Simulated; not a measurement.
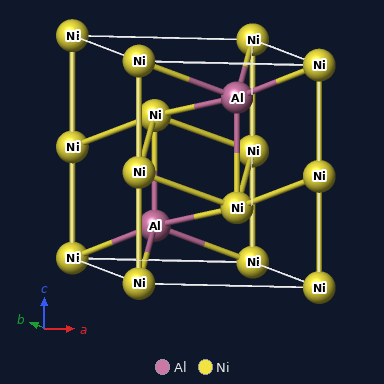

Ball-and-stick representation of a periodic structure, projected slightly off an axis. Thin lines show the conventional unit cell, with boundary atoms drawn in all their periodic places. Cell: a = 3.98 Å, b = 3.98 Å, c = 4.91 Å, α = 90.00°, β = 90.00°, γ = 120.00°.

The initial geometry was a structure listed in the Materials Project. Earlier steps of the study may have refined or changed the cell and positions. It was run through an electronic-structure code as a DFT input.

Notes on the structure:

The stoichiometry is AlNi2. The lattice is primitive hexagonal and the space group P-3m1 (No. 164). Content of the cell: 2 Al, 4 Ni (Z = 2). Within bonding distance, the neighbour counts come to Al 8 and Ni 8.

The numbers come from DFT r2SCAN, scalar-relativistic, plane waves, PAW, using a kinetic-energy cutoff of 500 eV, k-point mesh 12×12×8, Gaussian smearing of 0.1 eV, no spin polarisation (a spin-restricted run, not always the ground state).

Does it come out as a metal, or with a gap?

No gap: in this calculation bands cross the Fermi level.

What charge does Bader's analysis assign to each element?

Al +1.94 e; Ni -1.26 to -0.25 e.

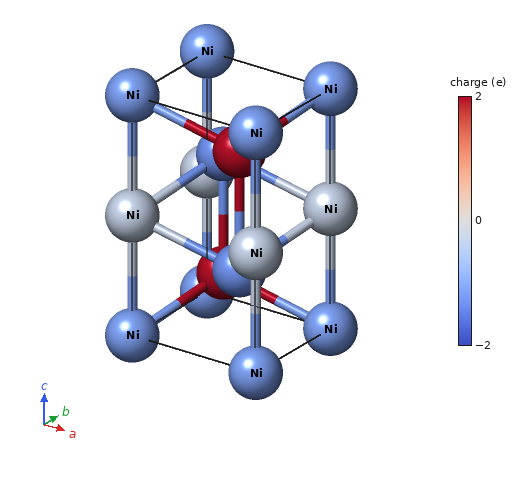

The atoms coloured by those charges. The run's cell of 6 atoms is drawn.

Is the structure in equilibrium?

Yes. All forces vanish to within 0.01 eV/Å. The pressure is 0.0 GPa, close to zero.
